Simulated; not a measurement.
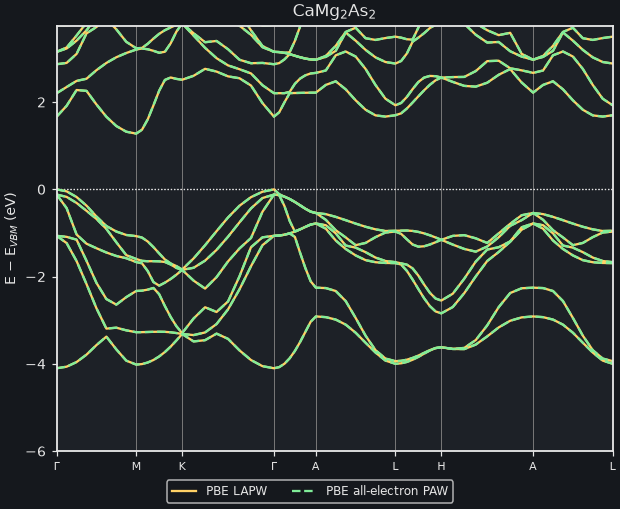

Band structures of CaMg$_{2}$As$_{2}$, space group P-3m1 (No. 164), 5 atoms in the cell, by two methods on the same cell. Each is counted from its own valence-band top.

Q: What changes from one method to the other?

A: The gap hardly changes: PBE LAPW gives a gap of 1.28 eV along the path and PBE all-electron PAW gives a gap of 1.28 eV along the path. Over the top 3 filled bands the two differ by 0.00 eV on average.

Settings. PBE LAPW: DFT, PBE, all-electron LAPW, scalar-relativistic, no spin polarisation, 7×7×4 k mesh, Fermi-Dirac smearing of 0.08 eV. PBE all-electron PAW: DFT, PBE, all-electron PAW with datasets made for the crystal, scalar-relativistic, no spin polarisation, 7×7×4 k mesh, 280 eV cutoff.

Of two timed runs behind this (inputs of 5 atoms), the shorter took 22 s of wall time and the longer 34 s, on 2 threads (processor not recorded). The program was a development build.
